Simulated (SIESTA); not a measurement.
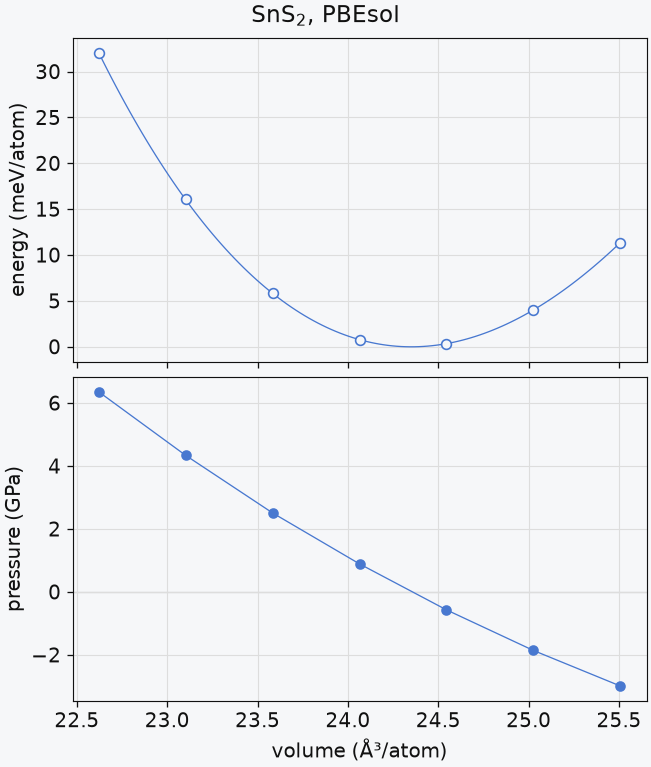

The figure shows the energy and pressure against volume for SnS₂, space group P6_3mc (No. 186).

Cell as given: a = 3.676 Å, b = 3.676 Å, c = 12.339 Å, α = 90.00°, β = 90.00°, γ = 120.00°; 6 atoms.

Computed with SIESTA 5.4.2: DFT in numerical atomic orbitals with pseudopotentials, no spin polarisation; energies at scaled volumes of the given cell, shape and fractions fixed, counted from the fit's minimum, third-order Birch-Murnaghan fit. Level: PBEsol.

```
         setting                                                                     value
          k mesh                                                                     8×8×3
     occupations                                                               Fermi–Dirac
  smearing width                                                                   0.05 eV
      potentials  PseudoDojo 0.4 standard, converted to PSML, two zetas on semicore shells
program settings                                             basis DZP, mesh cutoff 500 Ry
```

Question: What equilibrium volume and bulk modulus follow from the curve?

Answer: A third-order Birch–Murnaghan fit gives V0 = 24.35 Å³/atom, B0 = 72.5 GPa and B′ = 4.8.

Question: Read off the course of the pressure.

Answer: It falls from 6.36 GPa at volume 22.62 Å³/atom to −2.99 GPa at 25.51 Å³/atom, and changes sign near 24.36 Å³/atom.

Limits of the calculation: mulliken charges of long orbitals; the atomic fractions, and in a volume scan the shape, are frozen while scaling, which makes layered, chain and framework solids too stiff.

The computed values:

```tsv
volume (Å³/atom)	energy (meV/atom)	pressure (GPa)
22.62	32.08	6.36
23.10	16.07	4.34
23.58	5.82	2.51
24.06	0.79	0.89
24.55	0.33	-0.57
25.03	4.03	-1.86
25.51	11.35	-2.99
```

Time and hardware: the PBEsol equation of state behind this (6 atoms in its input) needed 11 min (wall time) on one thread of Intel Xeon Platinum 8259CL (Skylake/Cascade Lake). The host was shared with other jobs.
